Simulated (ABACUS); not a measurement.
# Single-point calculation at one volume of an equation of state, with input and output: BaTiO$_{3}$ (part 2 of 2)

BaTiO$_{3}$ (R3m, 5 atoms in the cell); Kohn-Sham DFT of a periodic cell, r2SCAN, SG15 ONCV 1.2 PBE, no spin polarisation (ABACUS 3.10.1); cutoff 1319.75 eV, 4×4×4 k-mesh, fermi-dirac of 0.05 eV. The structure derives from an entry of the Crystallography Open Database. It belongs to a series of runs on one base structure; here: volume scaled by 0.98.

Geometry of the input (Å; fractional positions):
```
2.8084  1.6214  2.3028
-2.8084  1.6214  2.3028
0.0000  -3.2428  2.3028
Ba 0.0000  0.0000  0.0000
Ti 0.4845  0.4845  0.4845
O  0.5086  0.0175  0.5086
O  0.5086  0.5086  0.0175
O  0.0175  0.5086  0.5086
```

Log, continued
```
----------------------------------------------------------
 E_KohnSham     -262.6626747018      -3573.7090278654
 E_Harris       -259.5762806158      -3531.7164820214
 E_Fermi        0.8014931878         10.9048742617
----------------------------------------------------------

 PW ALGORITHM --------------- ION=   1  ELEC=   2--------------------------------

 Density error is 6.37808472581
                          Error Threshold = 0.00506226606078
----------------------------------------------------------
     Energy           Rydberg                 eV
----------------------------------------------------------
 E_KohnSham     -262.0777658817      -3565.7509351007
 E_Harris       -256.8340110333      -3494.4059902474
 E_Fermi        0.9058548091         12.3247869649
----------------------------------------------------------

 PW ALGORITHM --------------- ION=   1  ELEC=   3--------------------------------

 Density error is 0.371278400242
                          Error Threshold = 0.00506226606078
----------------------------------------------------------
     Energy           Rydberg                 eV
----------------------------------------------------------
 E_KohnSham     -263.5470091026      -3585.7410146538
 E_Harris       -266.7747899072      -3629.6572254908
 E_Fermi        0.9457324734         12.8673504222
----------------------------------------------------------

 PW ALGORITHM --------------- ION=   1  ELEC=   4--------------------------------

 Density error is 0.133030916853
                          Error Threshold = 0.000928196000604
----------------------------------------------------------
     Energy           Rydberg                 eV
----------------------------------------------------------
 E_KohnSham     -263.5061970686      -3585.1857384435
 E_Harris       -265.2224374098      -3608.5363862215
 E_Fermi        0.9060909575         12.3279999289
----------------------------------------------------------

 PW ALGORITHM --------------- ION=   1  ELEC=   5--------------------------------

 Density error is 0.00705294483935
                          Error Threshold = 0.000332577292133
----------------------------------------------------------
     Energy           Rydberg                 eV
----------------------------------------------------------
 E_KohnSham     -263.5409335526      -3585.6583525543
 E_Harris       -263.2426967101      -3581.6006321437
 E_Fermi        0.8465839809         11.5183659753
----------------------------------------------------------

 PW ALGORITHM --------------- ION=   1  ELEC=   6--------------------------------

 Density error is 0.00260355039381
                          Error Threshold = 1.76323620984e-05
----------------------------------------------------------
     Energy           Rydberg                 eV
----------------------------------------------------------
 E_KohnSham     -263.5403864164      -3585.6509083845
 E_Harris       -263.3464779752      -3583.0126486937
 E_Fermi        0.8478122928         11.5350780164
----------------------------------------------------------

 PW ALGORITHM --------------- ION=   1  ELEC=   7--------------------------------

 Density error is 6.73403810154e-05
                          Error Threshold = 6.50887598452e-06
----------------------------------------------------------
     Energy           Rydberg                 eV
----------------------------------------------------------
 E_KohnSham     -263.5410124429      -3585.6594259119
 E_Harris       -263.5602931120      -3585.9217528733
 E_Fermi        0.8498303895         11.5625356305
----------------------------------------------------------

 PW ALGORITHM --------------- ION=   1  ELEC=   8--------------------------------

 Density error is 1.21524531347e-05
                          Error Threshold = 1.68350952538e-07
----------------------------------------------------------
     Energy           Rydberg                 eV
----------------------------------------------------------
 E_KohnSham     -263.5410536018      -3585.6599859077
 E_Harris       -263.5507545698      -3585.7919743488
 E_Fermi        0.8497070695         11.5608577767
----------------------------------------------------------

 PW ALGORITHM --------------- ION=   1  ELEC=   9--------------------------------

 Density error is 2.55204030501e-07
                          Error Threshold = 3.03811328367e-08
----------------------------------------------------------
     Energy           Rydberg                 eV
----------------------------------------------------------
 E_KohnSham     -263.5410557179      -3585.6600146988
 E_Harris       -263.5400613484      -3585.6464856075
 E_Fermi        0.8496091937         11.5595261071
----------------------------------------------------------

 PW ALGORITHM --------------- ION=   1  ELEC=  10--------------------------------

 Density error is 6.43653202445e-08
                          Error Threshold = 6.38010076253e-10
----------------------------------------------------------
     Energy           Rydberg                 eV
----------------------------------------------------------
 E_KohnSham     -263.5410558278      -3585.6600161941
 E_Harris       -263.5425096084      -3585.6797958940
 E_Fermi        0.8496237587         11.5597242747
----------------------------------------------------------

 PW ALGORITHM --------------- ION=   1  ELEC=  11--------------------------------

 Density error is 1.14220111989e-08
                          Error Threshold = 1.60913300611e-10
----------------------------------------------------------
     Energy           Rydberg                 eV
----------------------------------------------------------
 E_KohnSham     -263.5410558405      -3585.6600163671
 E_Harris       -263.5409437225      -3585.6584909232
 E_Fermi        0.8496262837         11.5597586287
----------------------------------------------------------

 PW ALGORITHM --------------- ION=   1  ELEC=  12--------------------------------

 Density error is 4.52151509599e-10
                          Error Threshold = 2.85550279972e-11
----------------------------------------------------------
     Energy           Rydberg                 eV
----------------------------------------------------------
 E_KohnSham     -263.5410558424      -3585.6600163923
 E_KS(sigma->0) -263.5410558424      -3585.6600163923
 E_Harris       -263.5410759394      -3585.6602898269
 E_band         -12.1186296400       -164.8824150560
 E_one_elec     -71.4277946215       -971.8250024262
 E_Hartree      59.1251440429        804.4388540545
 E_xc           -43.3698750165       -590.0774217727
 E_Ewald        -207.8685302472      -2828.1964462479
 E_entropy(-TS) -0.0000000000        -0.0000000000
 E_descf        0.0000000000         0.0000000000
 E_exx          0.0000000000         0.0000000000
 E_Fermi        0.8496288386         11.5597933904
----------------------------------------------------------

 charge density convergence is achieved
 final etot is -3585.6600164 eV
 EFERMI = 11.55979339 eV

 STATE ENERGY(eV) AND OCCUPATIONS    NSPIN == 1
 1/4 kpoint (Cartesian) = 0.0000 0.0000 0.0000 (6877 pws)
       1       -48.5823      0.0312500
       2       -23.6252      0.0312500
       3       -23.6252      0.0312500
       4       -23.6212      0.0312500
       5       -15.1993      0.0312500
       6       -7.77208      0.0312500
       7       -7.15339      0.0312500
       8       -7.15339      0.0312500
       9       0.214409      0.0312500
      10       0.214409      0.0312500
      11       0.216294      0.0312500
      12        7.97305      0.0312500
      13        7.97346      0.0312500
      14        7.97346      0.0312500
      15        8.85835      0.0312500
      16        8.85835      0.0312500
      17        9.09007      0.0312500
      18        9.75748      0.0312500
      19        9.87681      0.0312500
      20        9.87681      0.0312500
      21        13.2041    1.63014e-16
      22        13.2041    1.63014e-16
      23        13.3380    1.12137e-17
      24        15.4632    3.89600e-36

 2/4 kpoint (Cartesian) = 0.044509 0.025698 0.036187 (6842 pws)
       1       -48.5817       0.187500
       2       -23.6559       0.187500
       3       -23.6241       0.187500
       4       -23.6212       0.187500
       5       -15.1294       0.187500
       6       -7.85207       0.187500
       7       -7.13777       0.187500
       8       -7.04023       0.187500
       9       0.303715       0.187500
      10       0.306637       0.187500
      11       0.418804       0.187500
      12        7.04563       0.187500
      13        7.77592       0.187500
      14        7.79134       0.187500
      15        8.40153       0.187500
      16        8.45999       0.187500
      17        8.77792       0.187500
      18        9.01131       0.187500
      19        9.60152       0.187500
      20        9.62411       0.187500
      21        13.2932    1.64602e-16
      22        13.9206    5.85684e-22
      23        14.0111    9.57703e-23
      24        15.4552    2.74327e-35

 3/4 kpoint (Cartesian) = 0.089019 0.051395 0.072375 (6860 pws)
       1       -48.5811      0.0937500
       2       -23.6873      0.0937500
       3       -23.6230      0.0937500
       4       -23.6201      0.0937500
       5       -15.0571      0.0937500
       6       -8.01591      0.0937500
       7       -7.12204      0.0937500
       8       -6.82060      0.0937500
       9       0.397916      0.0937500
      10       0.403825      0.0937500
      11       0.621736      0.0937500
      12        6.19287      0.0937500
      13        7.47307      0.0937500
      14        7.48616      0.0937500
      15        8.11546      0.0937500
      16        8.13784      0.0937500
      17        8.55005      0.0937500
      18        8.61317      0.0937500
      19        9.27619      0.0937500
      20        9.39419      0.0937500
      21        13.3684    1.83018e-17
      22        14.6769    7.88352e-29
      23        14.7830    9.44493e-30
      24        15.4259    2.46331e-35

 4/4 kpoint (Cartesian) = 0.0000 0.051395 0.072375 (6845 pws)
       1       -48.5811       0.187500
       2       -23.6551       0.187500
       3       -23.6534       0.187500
       4       -23.6215       0.187500
       5       -15.0731       0.187500
       6       -7.74824       0.187500
       7       -7.10028       0.187500
       8       -7.05555       0.187500
       9       0.180607       0.187500
      10       0.404781       0.187500
      11       0.490297       0.187500
      12        6.76436       0.187500
      13        7.22669       0.187500
      14        7.47389       0.187500
      15        7.74607       0.187500
      16        8.09362       0.187500
      17        8.56025       0.187500
      18        9.21615       0.187500
      19        9.32316       0.187500
      20        9.75188       0.187500
      21        13.9256    5.29991e-22
      22        14.0597    3.62582e-23
      23        14.2993    3.00453e-25
      24        15.9669    9.85343e-40

------------------------------------------------------------------------------------------
 TOTAL-FORCE (eV/Angstrom)
------------------------------------------------------------------------------------------
                       Ba1         0.0000000000         0.0000000000        -0.1389620688
                       Ti1         0.0000000000         0.0000000000         0.3875145285
                        O1         0.1898686772        -0.1096207319        -0.0828508199
                        O2         0.0000000000         0.2192414637        -0.0828508199
                        O3        -0.1898686772        -0.1096207319        -0.0828508199
------------------------------------------------------------------------------------------

----------------------------------------------------------------
 TOTAL-STRESS (KBAR)
----------------------------------------------------------------
        56.6797449053         0.0000000000         0.0000000000
         0.0000000000        56.6797449037        -0.0000000000
        -0.0000000000        -0.0000000000        52.8644512300
----------------------------------------------------------------
 TOTAL-PRESSURE: 55.407980 KBAR

 --------------------------------------------
 !FINAL_ETOT_IS -3585.6600163922748834 eV
 --------------------------------------------
```

Standard output
```
ABACUS v3.10.1

               Atomic-orbital Based Ab-initio Computation at UStc

Local thread limit: 96

 dft_functional readin is: MGGA_X_R2SCAN+MGGA_C_R2SCAN
 dft_functional in pseudopot file is: PBE
 Please make sure this is what you need
 dft_functional readin is: MGGA_X_R2SCAN+MGGA_C_R2SCAN
 dft_functional in pseudopot file is: PBE
 Please make sure this is what you need
 dft_functional readin is: MGGA_X_R2SCAN+MGGA_C_R2SCAN
 dft_functional in pseudopot file is: PBE
 Please make sure this is what you need

%%%%%%%%%%%%%%%%%%%%%%%%%%%%%%%%%%%%%%%%%%%%%%%%%%%%%%%%%%%%%%%%%%%%%%%%%%%%%%%%%%%%%%%%%%%%%%%%%%%%%%%%%
 Warning: the number of valence electrons in pseudopotential > 2 for Ba: [Xe] 6s2
 Warning: the number of valence electrons in pseudopotential > 4 for Ti: [Ar] 3d2 4s2
 Pseudopotentials with additional electrons can yield (more) accurate outcomes, but may be less efficient.
 If you're confident that your chosen pseudopotential is appropriate, you can safely ignore this warning.
%%%%%%%%%%%%%%%%%%%%%%%%%%%%%%%%%%%%%%%%%%%%%%%%%%%%%%%%%%%%%%%%%%%%%%%%%%%%%%%%%%%%%%%%%%%%%%%%%%%%%%%%%

 UNIFORM GRID DIM        : 48 * 48 * 48
 UNIFORM GRID DIM(BIG)   : 48 * 48 * 48
func,idMGGA_X_R2SCAN 497
func,idMGGA_C_R2SCAN 498
 ---------------------------------------------------------
 Self-consistent calculations for electrons
 ---------------------------------------------------------
 SPIN    KPOINTS         PROCESSORS  THREADS
 1       13              4           4
 ---------------------------------------------------------
 Use plane wave basis
 ---------------------------------------------------------
 ELEMENT NATOM       XC
 Ba      1
 Ti      1
 O       3
 ---------------------------------------------------------
 Initial plane wave basis and FFT box
 ---------------------------------------------------------
 -------------------------------------------
 SELF-CONSISTENT :
 -------------------------------------------
 START CHARGE      : atomic
 ITER       ETOT/eV          EDIFF/eV         DRHO         DKIN
 DA1     -3.57370903e+03   0.00000000e+00   2.0249e+00   4.3466e-01
 DA2     -3.56575094e+03   7.95809276e+00   6.3781e+00   9.3905e-01
 DA3     -3.58574101e+03  -1.99900796e+01   3.7128e-01   2.4579e-01
 DA4     -3.58518574e+03   5.55276210e-01   1.3303e-01   1.0585e-01
 DA5     -3.58565835e+03  -4.72614111e-01   7.0529e-03   3.5775e-02
 DA6     -3.58565091e+03   7.44416982e-03   2.6036e-03   1.6052e-02
 DA7     -3.58565943e+03  -8.51752742e-03   6.7340e-05   3.5506e-03
 DA8     -3.58565999e+03  -5.59995782e-04   1.2152e-05   1.4201e-03
 DA9     -3.58566001e+03  -2.87910540e-05   2.5520e-07   1.4498e-04
 DA10    -3.58566002e+03  -1.49531474e-06   6.4365e-08   7.8791e-05
 DA11    -3.58566002e+03  -1.72968109e-07   1.1422e-08   3.3983e-05
 DA12    -3.58566002e+03  -2.52227113e-08   4.5215e-10   1.7217e-05
----------------------------------------------------------------
 TOTAL-STRESS (KBAR)
----------------------------------------------------------------
        56.6797449053         0.0000000000         0.0000000000
         0.0000000000        56.6797449037        -0.0000000000
        -0.0000000000        -0.0000000000        52.8644512300
----------------------------------------------------------------
 TOTAL-PRESSURE: 55.407980 KBAR
```

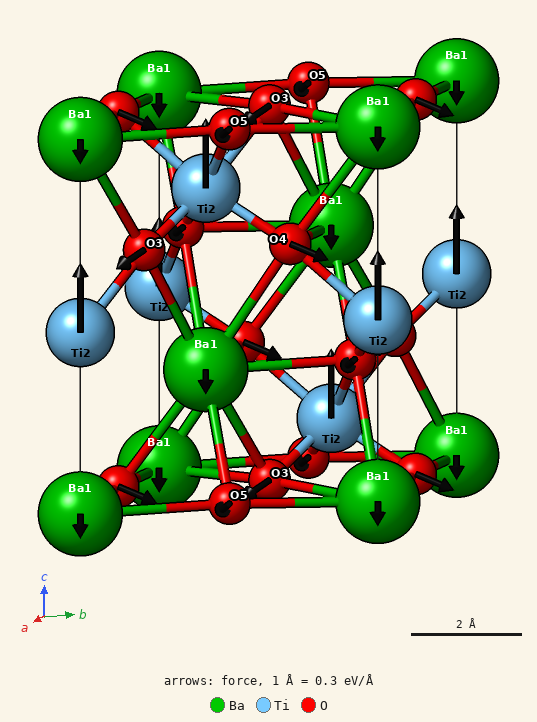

**Figure 1.** Forces on the atoms as black arrows (ball-and-stick view of the cell 3 times as large as that of the calculation, set on its symmetry axes, seen slightly off an axis; atoms are numbered from 1 in the order of the input). The largest act on Ti2 (0.39 eV/Å); all 3 O atoms (0.23 eV/Å); Ba1 (0.14 eV/Å). The geometry is not a stationary point of this energy.

Key numbers

| quantity | value |
| --- | --- |
| outcome | converged |
| space group (tolerance 0.01 Å) | R3m (160) |
| electrons treated | 40 |
| free energy | −3585.6600 eV |
| Fermi energy | 11.560 eV |
| gap on the k-point mesh | 2.97 eV |
| pressure | 5.54 GPa |
| largest force (length of the vector) | 0.388 eV/Å |
| hardware | 4 threads of Intel Xeon @ 2.50GHz (Skylake/Cascade Lake), 32 GiB of memory available, shared host |

Notes

The cell is under a pressure of 5.5 GPa at this level, so it is not at its equilibrium volume.
